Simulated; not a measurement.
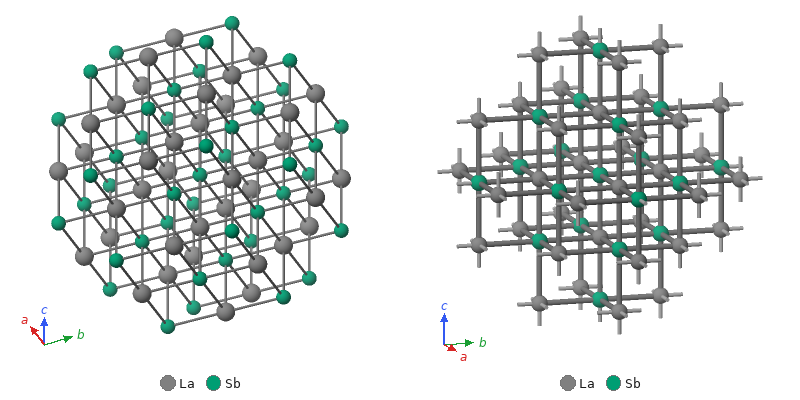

Left: the structure. Right: its underlying net. Nodes are coloured by element. Edges to nodes outside the piece are drawn as stubs.

LaSb (space group Fm-3m, No. 225): a calculation's input that goes back to an entry of the Crystallography Open Database (an earlier step may have relaxed or displaced it).

Bonds are taken as La–Sb below 3.7 Å; no other contact counts. Simplification: prune 0- and 1-connected atoms, fold 2-connected ones into links.

The result is a uninodal 6-connected, three-periodic net: La and Sb are 6-connected nodes. It is the pcu net, known from NaCl, ReO3 and the B-X framework of perovskite. It is a single net, without interpenetration.

| node | links | point symbol | coordination sequence |
| --- | --- | --- | --- |
| La and Sb | 6 | 4¹²·6³ | 6 18 38 66 102 |

The HSE06 single point behind this (2 atoms in its input) needed 19 s of wall time on 4 threads of Arm Neoverse N1, with a peak memory of 0.99 GiB. The host was shared with other jobs. The program was a development build.
